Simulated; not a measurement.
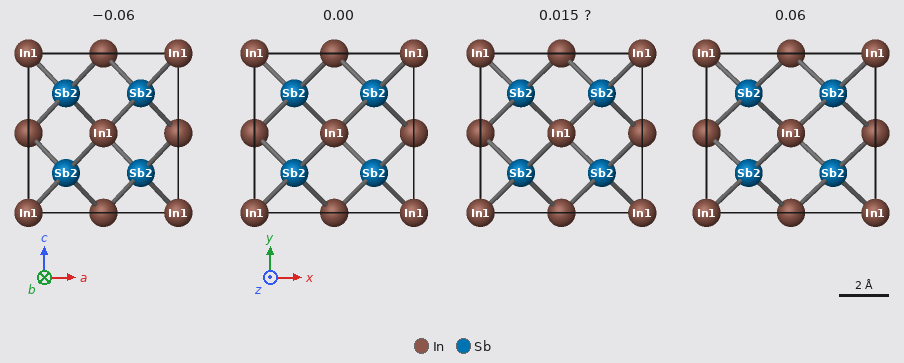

Energy scan for crystalline InSb (F-43m), in which the cell is strained along x alone, with the atoms kept at their fractional coordinates. x, y and z are the Cartesian axes of the input. Style: ball-and-stick. Shown: the conventional cell (4 times the calculation's cell), along the b axis. Lengths and directions refer to the drawn axes.

Method: DFT PBE, scalar-relativistic, plane waves, PAW. (plane-wave cutoff 420 eV; k-point mesh 16 × 16 × 16; occupations gaussian; smearing width 0.15 eV; no spin polarisation). Energies (free energies at the smearing named) are counted from the relaxed crystal.

```csv
strain,energy change (meV/atom)
−0.060,23.5
−0.030,5.7
0.000,0.0
0.015,?
0.045,12.0
0.060,21.0
```

Question: Estimate the missing energy from the other rows, and compare with the calculation.

Answer: A straight line between the two neighbours gives 4.0 meV/atom. A cubic through the four nearest rows (−0.030, 0.000, 0.045, 0.060) gives, with Lagrange weights, (−0.1000)(5.7) + (0.7500)(0.0) + (0.6000)(12.0) + (−0.2500)(21.0) = 1.4 meV/atom. The calculation gives 1.4 meV/atom, so the cubic is right to the digits shown and the straight line 2.6 meV/atom too high, as the curve bends upwards here.

The whole profile:

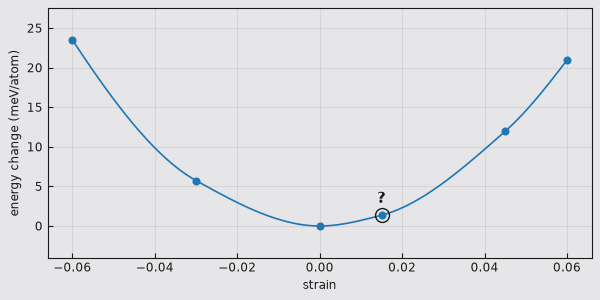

Run times: 6 of the runs behind this (PBE single point; inputs of 2 atoms) took 10 to 72 s of wall time each (median 48 s), on 1 to 2 threads of Arm Neoverse V1 or Arm Neoverse V2. Launch command of the longest: `dft run input.yaml --threads 1 --pin off --max-ram 2560MiB --backend cpu --events-out ev --progress --plain --runs-dir out`. The hosts were shared with other jobs. The program was a development build.
